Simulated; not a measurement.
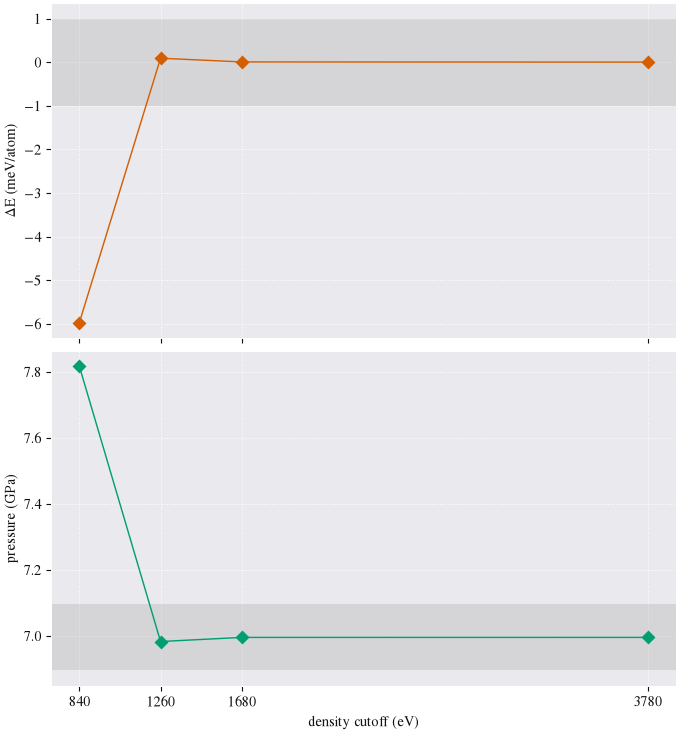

Convergence test: the density cutoff is varied and all else is held.
SiO$_{2}$ (C2, 9 atoms in the cell); the program, DFT PBE, scalar-relativistic, plane waves, PAW; cutoff 420 eV, 6×6×4 k-mesh, Gaussian smearing of 0.02 eV.
ΔE is the free energy less its value at the largest setting, 3780 eV.
Dashed lines or grey bands mark the tolerance: 1 meV/atom and 0.1 GPa.
The atoms sit off their equilibrium sites.

> What is enough for the free energy to 1 meV/atom?

The free energy is within 1 meV/atom of the largest setting's value from 1260 eV on. It is off by −6 meV/atom at 840 eV.

> How does the pressure behave (tolerance 0.1 GPa)?

The pressure is within 0.1 GPa of the largest setting's value from 1260 eV on. It is 7.82 GPa at 840 eV and 6.99 GPa at 3780 eV.

Time and hardware: 4 timed runs behind this (PBE single point; inputs of 9 atoms) took 13 to 20 s of wall time each, on 2 threads of Intel Xeon at 2.5 GHz (Skylake/Cascade Lake). The hosts were shared, so the times are rough. The program was a development build.
